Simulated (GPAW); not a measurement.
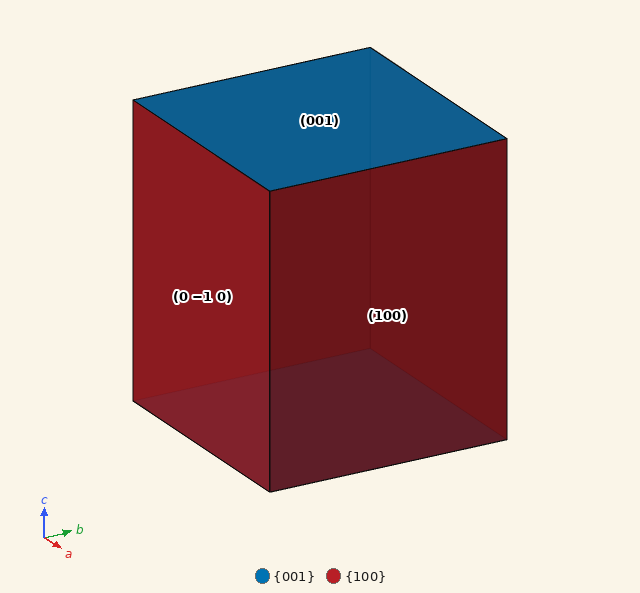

NdSb, space group P4/mmm (No. 123), a = 4.109 Å, b = 4.109 Å, c = 3.451 Å, α = 90.00°, β = 90.00°, γ = 90.00°. The shape was computed with the Donnay–Harker form of the Bravais–Friedel law: planes with larger spacing d grow more slowly and so show as larger faces; centring, glide planes and screw axes halve or divide d. Source: a cell listed in the Materials Project, as set up for an electronic-structure calculation. Forms under 0.4 % of the area are left out.

**Describe the habit.**

It is roughly equant (blocky). Widths along a, b and c stand as 1.00 : 1.00 : 1.19.

**Which form makes up most of the surface, and how much?**

{100}, with 4 faces and about 70 % of the area; its spacing is d = 4.109 Å.

**List the forms with their spacings and shares.**

```json
{"form": "{100}", "faces": "4", "d (Å)": "4.109", "share of area (%)": "70.4"}
{"form": "{001}", "faces": "2", "d (Å)": "3.451", "share of area (%)": "29.6"}
```

Cost: the PBE single point behind this (2 atoms in its input) took 4 min on one thread of Arm Neoverse V1. The host was shared with other jobs.
